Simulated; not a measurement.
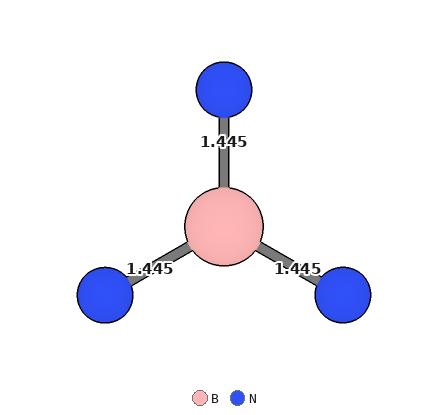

The surroundings of site B1 (at 0.333, 0.667, 0.250) in BN (P6_3/mmc), with bond lengths in Å.

The cell is taken from the geometry relaxed at fixed volume with DFT r2SCAN, scalar-relativistic, plane waves, PAW.

```
B N
1.0
     2.50336    0.00000    0.00000
    -1.25168    2.16797    0.00000
     0.00000    0.00000    7.86602
B N
2 2
Direct
  0.33333 0.66667 0.25000
  0.66667 0.33333 0.75000
  0.33333 0.66667 0.75000
  0.66667 0.33333 0.25000
```

Bond valence s = exp((R0 − d)/b), R0 fitted to published crystal structures with b = 0.37 Å; R0 in Å: B3+–N 1.483.

Calculate the bond-valence sum of B1 from the bonds drawn.

Answer. 3 × 1.108 = 3.32 v.u., against a formal valence of 3: overbonded (bonds short for this ion) by 0.32.

And over the whole structure?

Answer.
```csv
site,"x, y, z",formal valence,bond-valence sum,difference
B1,"0.333, 0.667, 0.250",+3,3.40,0.40
N1,"0.333, 0.667, 0.750",−3,3.40,0.40
```

These sums include all anions within 5 Å. The global instability index (root mean square of the differences over all atoms) is 0.40 v.u.: above 0.2, which by the usual rule of thumb marks a strained structure, or a parameter that doesn't suit the bond.

Timing: the r2SCAN fixed-volume relaxation behind this (4 atoms in its input) took 30 s (wall time) on 4 threads of Intel Xeon at 2.5 GHz (Skylake/Cascade Lake), with a peak memory of 0.46 GiB. The command was `dft run input.yaml --threads 4 --pin off --max-ram 7168MiB --backend cpu --events-out ev --progress --plain --runs-dir out`. The host was shared, so the time is rough. The program was a development build.
